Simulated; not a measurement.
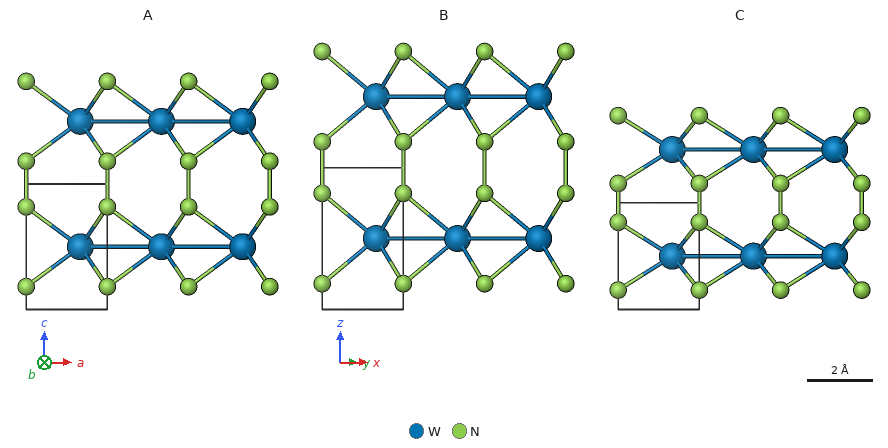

A scan of solid WN2 (P-6m2): the cell is strained along z alone, with the atoms kept at their fractional coordinates. x, y and z are the Cartesian axes of the input. Style: ball-and-stick. Shown: the cell of the calculation, repeated 3 × 2 × 2 with one cell outlined, along the b axis.

Method: DFT PBE, scalar-relativistic, plane waves, PAW. (plane-wave cutoff 420 eV; k-point mesh 12 × 12 × 8; occupations gaussian; smearing width 0.05 eV; no spin polarisation). Energies (free energies at the smearing named) are counted from the cell as listed in its source, which wasn't relaxed.

> Rank the frames from lowest to highest energy.

Lowest first: A (the strain 0.00, 0 meV/atom), B (the strain 0.1312, 365 meV/atom), C (the strain −0.15, 965 meV/atom). Over the whole scan: of the computed points the lowest is at the strain 0.00, 0 meV/atom. The end points stand at 965 meV/atom (−0.15) and 463 meV/atom (0.15). The unrelaxed reference is under a pressure of 3.3 GPa, which tilts the curve. The distortion keeps the space group P-6m2. At the strain −0.15 the cell of the drawing goes c 3.901 → 3.316 Å. The band gap on the mesh, 1.13 eV in the reference, closes at −0.15, 0.15.

Cost: 10 of the runs behind this (PBE single point; inputs of 3 atoms) took 2 to 2.9 s of wall time each (median 2.2 s), on one thread of Intel Xeon 6975P-C (Granite Rapids). Launch command: `dft run input.yaml --threads 1 --pin off --max-ram 2560MiB --backend cpu --events-out ev --progress --plain --runs-dir out`. The hosts were shared, so the times are rough. The program was a development build.
